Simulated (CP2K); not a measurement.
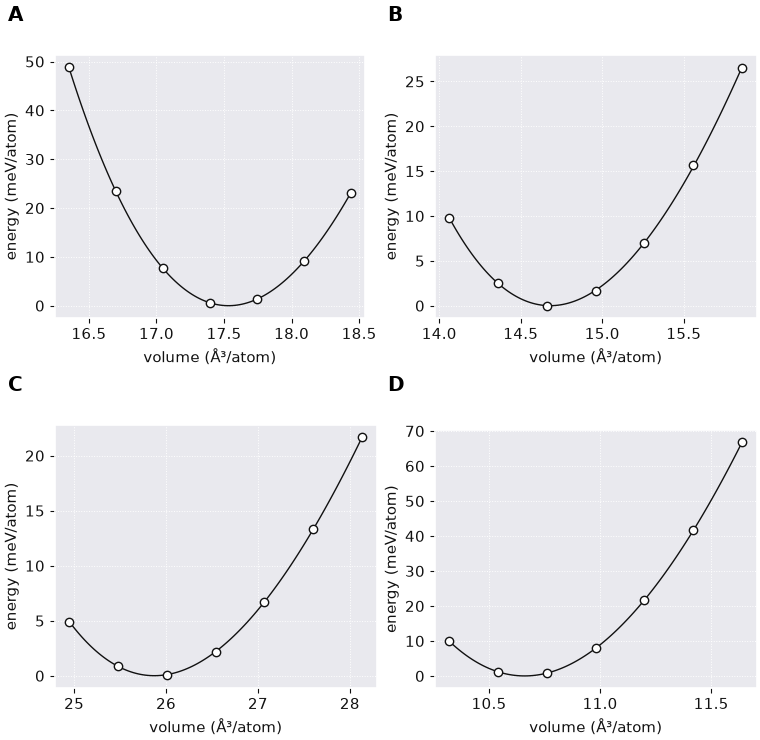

Each panel shows the energy against volume for one of these solids: Al₂Cu, I4/mcm (No. 140); In, P6_3/mmc (No. 194); NbAs, I4_1md (No. 109); ZrTiN₂, R-3m (No. 166).

Computed with CP2K 2026.2: DFT in Gaussian orbitals with a plane-wave density, no spin polarisation; energies at scaled volumes of the given cell, shape and fractions fixed, counted from the fit's minimum, third-order Birch-Murnaghan fit. Level: PBEsol.

Match the panels to the solids.

Answer. A is NbAs (energy from 0.60 meV/atom to 48.85 meV/atom, V0 17.53 Å³/atom, B0 173 GPa); B is Al₂Cu (energy from 0.02 meV/atom to 26.52 meV/atom, V0 14.68 Å³/atom, B0 109 GPa); C is In (energy from 0.09 meV/atom to 21.68 meV/atom, V0 25.87 Å³/atom, B0 43.4 GPa); D is ZrTiN₂ (energy from 0.81 meV/atom to 66.81 meV/atom, V0 10.66 Å³/atom, B0 278 GPa).

For Al₂Cu, limits of the calculation: the atomic fractions, and in a volume scan the shape, are frozen while scaling, which makes layered, chain and framework solids too stiff.

For In, limits of the calculation: the atomic fractions, and in a volume scan the shape, are frozen while scaling, which makes layered, chain and framework solids too stiff.

For NbAs, limits of the calculation: the atomic fractions, and in a volume scan the shape, are frozen while scaling, which makes layered, chain and framework solids too stiff.

For ZrTiN₂, limits of the calculation: the atomic fractions, and in a volume scan the shape, are frozen while scaling, which makes layered, chain and framework solids too stiff.

Timing: 4 timed runs behind this (PBEsol equation of state; inputs of 2 to 6 atoms) needed 4.4 to 53 min of wall time each, on 1 to 3 threads of various Arm Neoverse and Intel Xeon processors. The hosts were shared, so the times are rough.
